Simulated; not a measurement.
Input

```
crystal:
  lattice:
    - [3.89538318, 0.0, 0.0]
    - [0.0, 3.89538318, 0.0]
    - [0.0, 0.0, 8.32602421]
  atoms:
    - { symbol: Ti, position: [0.0, 0.0, 0.5] }
    - { symbol: Ti, position: [0.5, 0.5, 0.0] }
    - { symbol: Ti, position: [0.5, 0.5, 0.5] }
    - { symbol: Al, position: [0.0, 0.5, 0.25048797] }
    - { symbol: Al, position: [0.0, 0.5, 0.74951203] }
    - { symbol: Al, position: [0.5, 0.0, 0.25048797] }
    - { symbol: Al, position: [0.5, 0.0, 0.74951203] }
    - { symbol: Al, position: [0.0, 0.0, 0.0] }
basis:
  ecutwfc: 420
kpoints:
  mp_grid: { grid: [10, 10, 4] }
hamiltonian:
  xc: lda
scf:
  occupations: { method: gaussian, width: 0.1 }
output:
  forces: true
  stress: true
  eigenvalues: true
  write_density: true
  write_potential: true
  elf: true
  volumetric_format: npy
relax:
  adjacent_minimum: "off"
  f_tol: 0.005
  max_steps: 80
  cell: { stress_tol: 0.05 }
```

Launched as:

```sh
dft run input.yaml --threads 2 --pin off --max-ram 6144MiB --backend cpu --events-out ev --progress --plain --runs-dir out
```

Below, planes, directions and counts refer to the conventional cell (a = 3.84 Å, b = 3.84 Å, c = 8.22 Å, α = 90.00°, β = 90.00°, γ = 90.00°).

The fields are those of the run's last geometry, not of the input's.

Space group P4/mmm; a cell that goes back to a database of computed crystals (as listed there, or changed since), not necessarily the ambient phase; computed without spin polarisation.

All numbers below come from an electronic-structure code, DFT LDA, scalar-relativistic, plane waves, PAW.

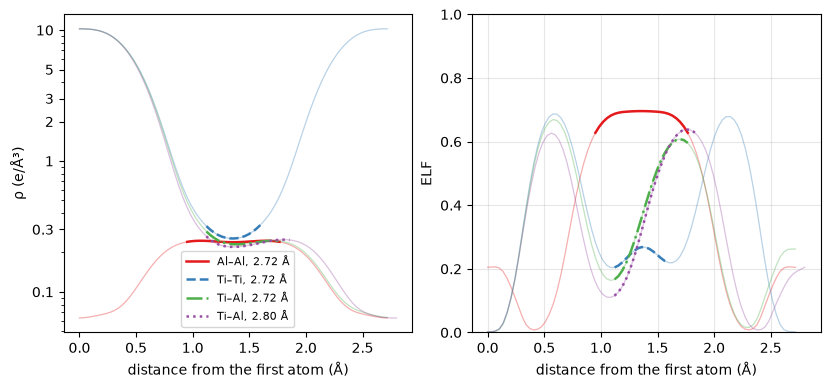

Ti₃Al₅. Valence electron density and electron localisation function along straight lines between neighbouring atoms. Thin, pale parts lie inside the atomic spheres.

The density is the valence pseudo-density of a PAW calculation; it isn't the true density close to the nuclei.

Question: What can be read from the curves?

Answer: Al–Al (2.72 Å): the density is about 0.24 e/Å³ at the midpoint; the ELF peaks at about 0.70 between the atoms.
Ti–Ti (2.72 Å): ρ is about 0.26 e/Å³ halfway; the ELF is about 0.25 at the midpoint: no localised pair shows between them.
Ti–Al (2.72 Å): ρ at the midpoint is about 0.23 e/Å³; the ELF is about 0.35 at the midpoint.
Ti–Al (2.80 Å): ρ at the midpoint is about 0.22 e/Å³; the ELF is about 0.35 at the midpoint.

Timing: a run of the LDA cell relaxation behind this (8 atoms in its input) took 1.7 min of wall time on 2 threads of Intel Xeon at 2.5 GHz (Skylake/Cascade Lake), with a peak memory of 0.56 GiB. The host was shared, and the program was a development build.
